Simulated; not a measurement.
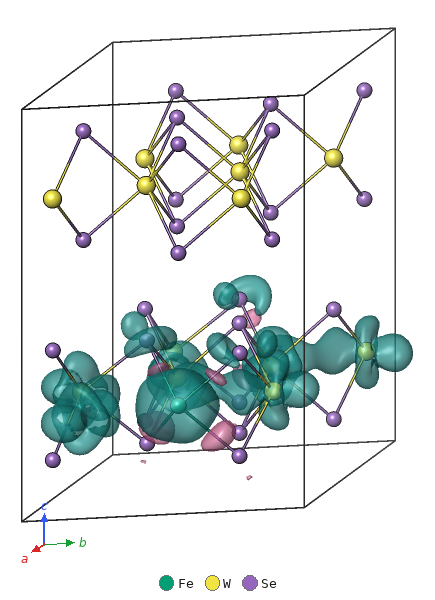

Figure 1: FeW13Se28 (cell charge −1, with a compensating background) (cell with a defect). Isosurfaces of the spin density (up minus down) at +0.01 (teal) and −0.01 e/Å³ (pink), seen slightly off an axis. Sticks mark near contacts.

Spin-polarised.

All numbers below come from an electronic-structure code, DFT PBE+D3(BJ), scalar-relativistic, plane waves, PAW.

The density is the valence pseudo-density of a PAW calculation; it isn't the true density close to the nuclei.

```
Fe W Se
1.0
     1.63952   -8.51920    0.00000
     6.55808    5.67946    0.00000
     0.00000    0.00000   12.79282
Fe W Se
1 13 28
Direct
  0.90476 0.52381 0.24824
  0.46711 0.37869 0.24992
  0.04988 0.23127 0.24992
  0.75729 0.81274 0.25000
  0.34116 0.67128 0.25000
  0.61583 0.08741 0.25000
  0.19730 0.96146 0.24992
  0.66696 0.33334 0.75007
  0.23810 0.19048 0.75010
  0.80925 0.04754 0.75009
  0.52400 0.61932 0.75009
  0.09523 0.47648 0.75007
  0.38104 0.90457 0.75009
  0.95209 0.76161 0.75007
  0.67255 0.33773 0.37494
  0.23810 0.19048 0.38599
  0.81073 0.04921 0.38297
  0.52419 0.61784 0.38297
  0.09084 0.47767 0.37494
  0.37937 0.90438 0.38297
  0.95090 0.75602 0.37494
  0.90476 0.52381 0.88204
  0.47657 0.38099 0.88190
  0.04758 0.23844 0.88190
  0.76220 0.80960 0.88210
  0.33311 0.66637 0.88210
  0.61898 0.09546 0.88210
  0.19013 0.95200 0.88190
  0.67347 0.33867 0.12535
  0.23810 0.19048 0.11382
  0.81067 0.04902 0.11691
  0.52406 0.61790 0.11691
  0.08990 0.47766 0.12535
  0.37955 0.90451 0.11691
  0.95091 0.75510 0.12535
  0.90476 0.52381 0.61809
  0.47655 0.38097 0.61828
  0.04760 0.23843 0.61828
  0.76221 0.80959 0.61805
  0.33310 0.66636 0.61805
  0.61898 0.09547 0.61805
  0.19014 0.95202 0.61828
```

Where is the spin, and how is it ordered?

Answer. The spin density sits on Fe: +1.9 μB in one cell of 42 atoms, with smaller moments on other sites: W (up to +0.09 μB): a single local moment. The cell of the calculation (42 atoms) carries 3.0 μB of net spin moment.

Cost: the PBE+D3(BJ) relaxation behind this (42 atoms in its input) took 99 s of wall time on 4 threads of Intel Xeon 6975P-C (Granite Rapids), with a peak memory of 5.9 GiB. Launch command: `dft run input.yaml --threads 4 --pin off --max-ram 10240MiB --backend cpu --events-out ev --progress --plain --runs-dir out`. The host was shared, and the program was a development build.
